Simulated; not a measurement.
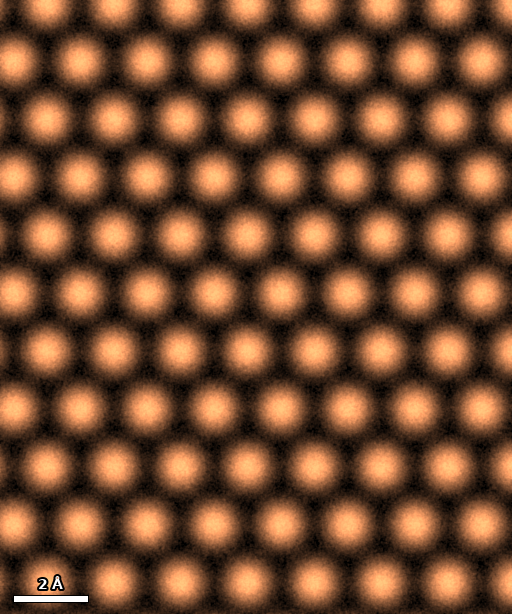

An image along [111] of one of the structures below (computed or model cells, partly hypothetical, each in its standard cell). Simulated incoherent Z contrast: every atom adds Z^1.6 spread by a probe of 1.06 Å full width; channelling and multiple scattering are left out. The probe carries 15 % of its weight in a tail 2.5 times as wide. The display is stretched by a gamma of 0.8; percentages refer to the linear signal. Shot noise was added.

A. TiO2
Space group I4_1/amd:1 (No. 141). a = 3.785 Å, b = 3.785 Å, c = 9.514 Å, α = 90.00°, β = 90.00°, γ = 90.00°
```
atom  site  symmetry       x       y       z
  Ti    4a      -4m2  0.0000  0.0000  0.0000
   O    8e      2mm.  0.0000  0.0000  0.2066
```

B. MnF2
Space group P4_2/mnm (No. 136). a = 4.873 Å, b = 4.873 Å, c = 3.310 Å, α = 90.00°, β = 90.00°, γ = 90.00°
```json
{"atom": "Mn", "site": "2a", "symmetry": "m.mm", "x": "0.0000", "y": "0.0000", "z": "0.0000"}
{"atom": "F", "site": "4f", "symmetry": "m.2m", "x": "0.3050", "y": "0.3050", "z": "0.0000"}
```

C. MnO
Space group Fm-3m (No. 225). a = 4.480 Å, b = 4.480 Å, c = 4.480 Å, α = 90.00°, β = 90.00°, γ = 90.00°
```
atom  site  symmetry       x       y       z
  Mn    4a      m-3m  0.0000  0.0000  0.0000
   O    4b      m-3m  0.5000  0.0000  0.0000
```

D. CuO
Space group Cc (No. 9). a = 4.693 Å, b = 3.428 Å, c = 5.137 Å, α = 90.00°, β = 99.55°, γ = 90.00°
```
atom  site  symmetry       x       y       z
  Cu    4a         1  0.2500  0.2467  0.0000
   O    4a         1  0.4896  0.9177  0.2602
```

### Which of them gives this image?

C, MnO. Along [111] the projected cells are A 3.55 × 3.55 Å, 98°; B 2.98 × 3.76 Å, 113°; C 1.83 × 1.83 Å, 120°; D 2.05 × 2.87 Å, 107°. The image repeats as C does.

Structure C: a calculation's starting geometry.

Timing: 4 timed runs behind this (inputs of 2 to 12 atoms) took 0.78 to 22 s of wall time each, on 2 to 4 threads of Arm Neoverse V1 or Arm Neoverse V2 (where recorded). Some hosts were shared with other jobs. The program was a development build.
